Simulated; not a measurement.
## Band-structure calculation of SrVO3

The run: band-structure calculation of SrVO3 (Pm-3m, 5 atoms in the cell). Method and program: DFT PBE, scalar-relativistic, plane waves, PAW, spin-polarised.

The structure derives from an entry of the Crystallography Open Database.

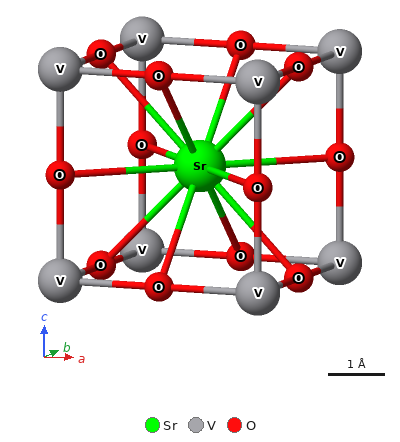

**Figure 1.** The structure as given in the input (ball-and-stick view of the cell of the calculation, seen slightly off an axis). An atom can appear more than once, as a periodic image.

**The input**
```yaml
crystal:
  lattice:
    - [3.858862068, 0.0, 0.0]
    - [0.0, 3.858862068, 0.0]
    - [0.0, 0.0, 3.858862068]
  atoms:
    - { symbol: Sr, position: [0.5, 0.5, 0.5] }
    - { symbol: V, position: [0.0, 0.0, 0.0], spin: 0.29 }
    - { symbol: O, position: [0.5, 0.0, 0.0] }
    - { symbol: O, position: [0.0, 0.5, 0.0] }
    - { symbol: O, position: [0.0, 0.0, 0.5] }
basis:
  ecutwfc: 420
kpoints:
  mp_grid: { grid: [10, 10, 10] }
  band_path:
    path:
      - [[0.0, 0.0, 0.0], [0.0, 0.5, 0.0], [0.5, 0.5, 0.0], [0.0, 0.0, 0.0], [0.5, 0.5, 0.5], [0.0, 0.5, 0.0]]
      - [[0.5, 0.5, 0.5], [0.5, 0.5, 0.0]]
    npoints: 14
hamiltonian:
  xc: pbe
scf:
  occupations: { method: gaussian, width: 0.1 }
  n_extra_bands: 12
output:
  forces: true
  stress: true
  eigenvalues: true
  populations: true
  dos: { projected: true, de: 0.02, nscf_kmesh: { grid: [15, 15, 15] } }
  bader: true
  write_density: true
  write_potential: true
  elf: true
  volumetric_format: npy
magnetization:
  spin_polarized: true
checkpoint:
  read: start.run
  write: ck
  compress: false
  write_wavefunctions: false
  write_every: 100000
```

Hardware: 1 thread of Arm Neoverse V1, 24 GiB of memory available, shared host.

Launched with:
```bash
dft run input.yaml --threads 1 --pin off --max-ram 2560MiB --backend cpu --events-out ev --progress --plain --runs-dir out
```

**Output**
```
Warning: checkpoint.read: spin seed differs: saved 7fd1f090b1ba…, current 75d4f88e66ea…; the loaded state replaces the seed-built initial guess (but the starting_ns of a DFT+U solve that opens without the state's occupation matrices), so the run may converge into the producing seed's basin, or, where the symmetry group that follows from this deck's starting moments and starting_ns does not hold the saved magnetisation, lose that magnetisation at its first build. Where atoms have moved since the state was saved, this difference can also decide whether moments are moved with them. A self-consistent run of this deck without the state starts from its starting moments and, under a DFT+U term, its starting_ns
scf.n_extra_bands = 12 over 21 filled bands (N_el = 41.0): the run solves 33 bands
Engine: dft, aarch64-unknown-linux-gnu
Pseudopotentials: kind: paw
Pseudopotential: Sr, paw, valence charge 10, recommended cutoff 420 eV (normal), Sr.paw
Pseudopotential: V, paw, valence charge 13, recommended cutoff 420 eV (normal), V.paw
Pseudopotential: O, paw, valence charge 6, recommended cutoff 420 eV (normal), O.paw
Functional definition: PBE
  parameter kappa = 0.804
  parameter beta = 0.06672455060314922
  exchange = pbe_x(kappa = kappa, mu = beta*pi^2/3)
  correlation = pbe_c(beta = beta)
Crystal: 5 atoms, lattice volume = 57.462 Å³
Basis set: ecut = 420 eV, 1141 PW (Γ), exchange–correlation on 54×54×54 points (8 copies of the dense FFT grid, shifted against one another)
Bands: 33, of which v1, the nominal top of the filled ones, is band 21 counted from 1 (20 counted from 0)
Symmetry: 48 space group operations
Space group: Pm-3m (ITA 221), of the structure as read, at distance tolerance 3.9e-5 Å
Magnetic group: BNS 221.92 (UNI 1594), of the structure as read, at distance tolerance 3.9e-5 Å
k-points: 56 of 1000
Non-local potential: Sr, projectors of the file, l = 0: 3, l = 1: 2, l = 2: 2
Non-local potential: V, projectors of the file, l = 0: 3, l = 1: 2, l = 2: 3, l = 3: 1
Non-local potential: O, projectors of the file, l = 0: 2, l = 1: 2, l = 2: 1
PAW form: soft (Blöchl's): semilocal exchange-correlation on the pseudo side does not see the compensation charge
PAW one-centre angular grid: Sr, 110 points (default); XC on 64 Gauss nodes
PAW one-centre angular grid: V, 590 points (default); XC on 64 Gauss nodes
PAW one-centre angular grid: O, 110 points (default); XC on 64 Gauss nodes
Initial density: read from a saved state, or passed on in memory by an earlier SCF of this step, an earlier step, the calling program or the single point that the run made first
Stability of the state it starts from, as read at its close in the collinear treatment: not read negative (Ritz values of 1 − χ₀K, real part plus size of imaginary part, from 1.1 to 1.2, by its mixing steps under the symmetry group of the SCF that read it); its run was given moments
Starting moments: Σ|m| = 0.29 μB on 1 of 5 sites; this step starts from the density that it was given
Initial wavefunctions: pseudopotential atomic-orbital guess
Functional: x = pbe(κ = 0.804, μ = 0.2195149727645171), c = pbe(β = 0.06672455060314922)
iter 1 solved again at ethr=1.24e-5 eV; its pass at ethr=3.10e-3 eV (dr2=5.07e-3 eV) is discarded
SCF iter   1: F=—  HF=-8165.255036 eV  |F-HF|=—  |Δ(HF+E_count)|=         —  Δρ=4.07e-6 (↑4.07e-6 ↓4.03e-6)  dr2=2.92e-8  dr2_m=3.04e-12  M=0.340 μB ∫|m|=0.356 μB  β_m=0.30  ethr=1.24e-5  ⟨swp⟩=2.7  Hψ=25204  notcnv=0
eigensolver tolerance schedule: the retry pair's looser diagonalisation over-reported the residual by 173662.36 of it (diagonalisation noise at an unbounded share of the residual, at the tolerance the schedule requests for it); recorded, not acted on — ethr = c·dr2/N_el stays at c = 1.0e-1
preconditioner: auto → Kerker (q_TF=auto, 2.579 Å⁻¹)  [metal: Δε(μ)=0.025 eV  Ē_g=15.478 eV  σ=0.100 eV  W_gap=0.14  n_scr=18 (ndim 8)  ℏωp=27.3 eV  f_vac=0.001  D(μ)=1.51/eV (n_scr^D=6)]
spin=Collinear: Kerker preconditioning applied to the charge; magnetization (m = ρ↑ − ρ↓) channel mixes plain (no charge-response kernel on spin).
SCF iter   2: F=—  HF=-8165.255047 eV  |F-HF|=—  |Δ(HF+E_count)|=   1.13e-5  Δρ=1.87e-6 (↑1.87e-6 ↓1.86e-6)  dr2=4.98e-9  dr2_m=8.03e-13  M=0.340 μB ∫|m|=0.356 μB  β_m=0.26  ethr=7.12e-11  ⟨swp⟩=15.0  Hψ=31664  notcnv=0
SCF iter   3: F=-8165.255047 eV  HF=-8165.255047 eV  |F-HF|=1.79e-9  |Δ(HF+E_count)|=  8.96e-10  Δρ=1.21e-6 (↑1.21e-6 ↓1.20e-6)  dr2=2.14e-9  dr2_m=3.96e-13  M=0.340 μB ∫|m|=0.356 μB  ethr=1.21e-11  ⟨swp⟩=5.5  Hψ=15472  notcnv=0
SCF 1 converged in 3 iterations: F = -8165.255047 eV  dr2 = 2.14e-9
  greatest PAW one-centre occupation: 1.000 electrons in one spin orbital (limit 2), on the V atom at site 1 (counted from 0), in its partial waves of l = 0
NSCF: frozen V_eff on 86 k-points
NSCF: frozen V_eff on 120 k-points
SCF converged after 3 iterations
Magnetization: 0.3400 μB (20.6700 up, 20.3300 down)
Absolute magnetization: 0.3566 μB (∫|ρ↑−ρ↓|, with the PAW one-centre terms)
Spin contamination: 0.0017 ħ² per cell (⟨S²⟩ above its minimum at these occupations)
Per-site moments (μB) at R_I (Å): [(0.0004393595298978877, 1.125558858577867), (0.2602080961683166, 0.7958903015250001), (-0.0014689135117185647, 0.7958903015250001), (-0.0014689135117185702, 0.7958903015250001), (-0.0014689135117184492, 0.7958903015250001)]
Free energy (F): -8165.255047 eV
Harris-Foulkes:  -8165.255047 eV  (|F-HF|=1.79e-9)
Internal energy: -8165.247496 eV  (E = F + TS)
E sigma→0 (E₀):  -8165.251272 eV
Entropy (-TS):   -0.007552 eV (-1.510 meV/atom)
Fermi energy:    12.322663 eV
--- Per-component energies (eV) ---
  E_band       = -228.672083
  E_kinetic    = 1109.523474
  E_local      = -2658.880818  (includes V_loc(G=0)·N_el)
  E_nonlocal   = 295.231114
  E_hartree    = 989.392105
  E_xc         = -527.936697
  E_vxc        = -613.709976  (∫ρ·V_xc dr)
  E_paw        = -4277.999191  (= ΣΔE_a)
  E_vpaw       = -339.630182  (= ΣTr[D̂ρ^β])
  E_aug_tail   = 0.007654  (compensation charges beyond the density's cutoff)
  E_ewald      = -3094.585137
  E_smearing   = -0.007552  (= −TS)
  E_closure    = -0.000000  (closes the sum)
  Σ components = -8165.255047   (vs F -8165.255047, Δ=0.00e0)
--- Forces (eV/Å), atoms counted from 1 ---
  atom   1  Sr    -0.00000000     0.00000000    -0.00000000
  atom   2  V      0.00000000    -0.00000000     0.00000000
  atom   3  O     -0.00000000    -0.00000000     0.00000000
  atom   4  O      0.00000000    -0.00000000     0.00000000
  atom   5  O      0.00000000    -0.00000000    -0.00000000
  max |Σ_I F_I| component: 3.07e-28 eV/Å
--- Stress (GPa, compression-positive) ---
        0.005543      -0.000000       0.000000
        0.000000       0.005543       0.000000
        0.000000       0.000000       0.005543
  P = ⅓ Tr σ = 0.0055 GPa (0.055 kbar)
--- Band table (eV; the first three rows and the last of 112) ---
  k-point 0 ↑: bands = ["-53.7074", "-27.5313", "-27.5313", "-27.5313", "-22.2193", "-7.3947", "-6.2285", "-6.2285", "-4.2253", "-4.2253", "-4.2253", "7.1313", "7.1313", "7.1313", "9.0748", "9.0748", "9.0748", "9.8994", "9.8994", "9.8994", "11.1844", "11.1844", "11.1844", "13.4585", "13.4585", "15.8939", "15.8939", "16.9206", "18.8094", "18.8094", "18.8094", "25.3540", "27.5987"]
  k-point 1 ↑: bands = ["-53.7073", "-27.5344", "-27.5312", "-27.5312", "-22.2164", "-7.3943", "-6.2475", "-6.2244", "-4.2197", "-4.2197", "-4.1556", "6.9887", "7.1262", "7.1262", "8.9058", "8.9058", "8.9832", "9.5628", "9.8035", "9.8035", "11.1946", "11.4609", "11.4609", "13.4604", "13.8023", "16.0635", "16.0783", "17.1605", "18.7910", "18.9247", "18.9247", "25.3683", "27.5668"]
  k-point 2 ↑: bands = ["-53.7072", "-27.5423", "-27.5308", "-27.5308", "-22.2089", "-7.4130", "-6.2581", "-6.2138", "-4.2049", "-4.2049", "-3.9897", "6.6146", "7.1149", "7.1149", "8.5240", "8.5240", "8.7582", "8.8943", "9.6666", "9.6666", "11.2217", "12.0130", "12.0130", "13.4644", "14.4944", "16.5359", "16.5581", "17.8299", "18.7422", "19.2299", "19.2299", "25.3115", "27.3234"]
  k-point 55 ↓: bands = ["-53.3626", "-27.2237", "-27.2237", "-27.2237", "-22.1457", "-6.0465", "-6.0465", "-6.0465", "-4.5236", "-4.5236", "-4.5236", "5.1730", "5.8980", "5.8980", "6.4859", "6.4859", "6.4859", "10.2763", "10.2763", "10.2763", "13.9782", "13.9782", "13.9782", "17.5149", "17.5149", "17.5149", "17.7334", "17.7334", "20.3291", "20.3291", "21.0250", "25.0504", "25.0504"]
--- Löwdin populations: 5 sites ---
  site symbol       q [e]    m [muB]
     0     Sr      8.2550     0.0002
     1      V     11.8331     0.3458
     2      O      6.8647    -0.0033
     3      O      6.8647    -0.0033
     4      O      6.8647    -0.0033
  spilling = 0.007754 (of n_electrons = 41.000000)
--- Bader charges: 5 sites ---
  site symbol  charge [e]  shift [e]    m [muB]
     0     Sr      1.5931     0.0000     0.0013
     1      V      2.0622     0.0028     0.3155
     2      O     -1.2184     0.0009     0.0077
     3      O     -1.2184     0.0009     0.0077
     4      O     -1.2184     0.0009     0.0077
  estimated error of the sums over rays = 7.2e-4 e
```

**File bader_charges.tsv**
```
# site	symbol	x_ang	y_ang	z_ang	partial_charge_e	electrons	volume_ang3	relative_density_drop	shared_charge_e	partial_wave_shift_e	spin_moment_mub
# quadrature_error_electrons = 7.2e-4
0	Sr	1.9294	1.9294	1.9294	1.59307	36.40693	15.20	-	1.59307	0.00000	0.00129
1	V	0.0000	0.0000	0.0000	2.06221	20.93779	6.92	-	2.06221	0.00281	0.31552
2	O	1.9294	0.0000	0.0000	-1.21843	9.21843	11.78	-	-1.21843	0.00094	0.00772
3	O	0.0000	1.9294	0.0000	-1.21843	9.21843	11.78	-	-1.21843	0.00094	0.00772
4	O	0.0000	0.0000	1.9294	-1.21843	9.21843	11.78	-	-1.21843	0.00094	0.00772
```

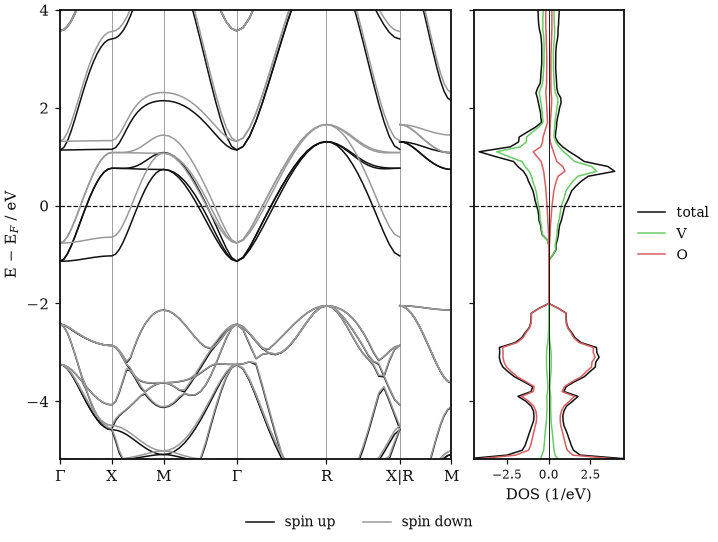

**Figure 2.** Band structure along Γ–X–M–Γ–R–X|R–M and density of states (projected on Löwdin-orthogonalised atomic shells), with energies from the Fermi level. Bands cross the Fermi level: a metal at this level of theory.

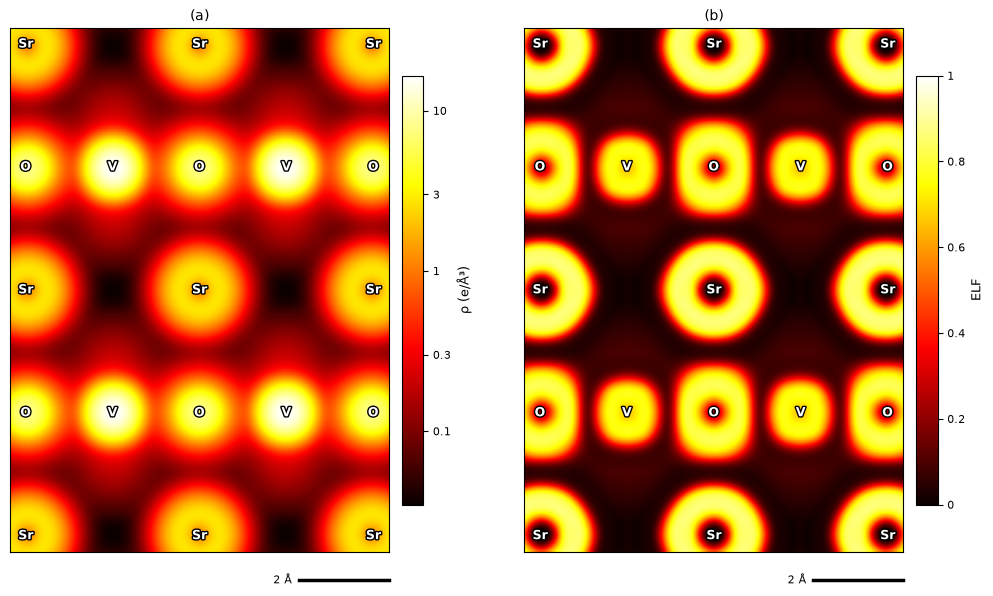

**Figure 3.** (a) valence electron density; (b) ELF on the (101̄) plane of the conventional cell. The section cuts through Sr, V and O sites. V–O (1.93 Å): ρ is about 0.72 e/Å³ halfway; the ELF is about 0.20 at the midpoint; no shared pair; the contact is polar. Sr–O (2.73 Å): ρ at the midpoint is about 0.15 e/Å³; the ELF is about 0.05 at the midpoint; no shared pair; the contact is polar. Away from the nuclei the density in this plane falls to 0.03 e/Å³ at its lowest. The strong features right at Sr and V lie inside the PAW spheres (semicore, d or f shells) and say nothing about bonding. The plotted fields are those of the smooth pseudo-waves, so they aren't physical inside the PAW spheres.

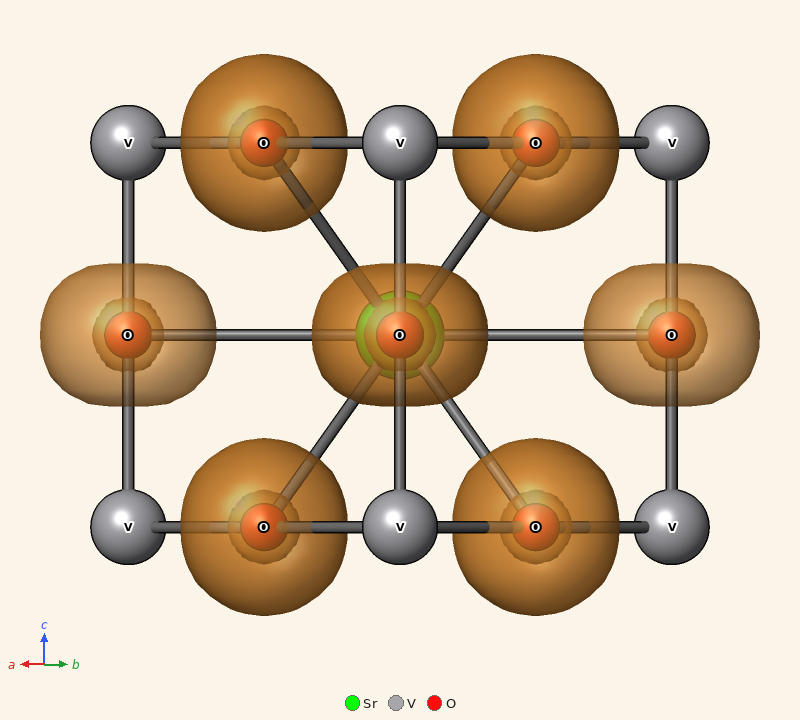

**Figure 4.** Isosurface of the electron localisation function at 0.7 (orange), seen along [110]. Only the valence region is drawn (cores and ρ < 0.01 e/Å³ removed). Sticks mark near contacts. The outline is the cell set on symmetry axes. Profiles from the grid: V–O (1.93 Å): the ELF is about 0.20 at the midpoint; a polar contact without a shared pair, in a metal. Sr–O (2.73 Å): the ELF is about 0.05 at the midpoint (no shared pair; the contact is polar).

**Results in brief**

- outcome: converged
- space group (tolerance 0.01 Å): Pm-3m (221)
- electrons treated: 41
- free energy: −8165.2550 eV
- Fermi energy: 12.323 eV
- gap on the k-point mesh: none (metallic)
- net moment of the cell: 0.34 μB
- integrated absolute moment: 0.36 μB
- pressure: 0.01 GPa
- largest force (length of the vector): under 0.001 eV/Å
- wall time: 75 s
- peak memory: 0.44 GiB

Warnings of the run: no lower state was ruled out.
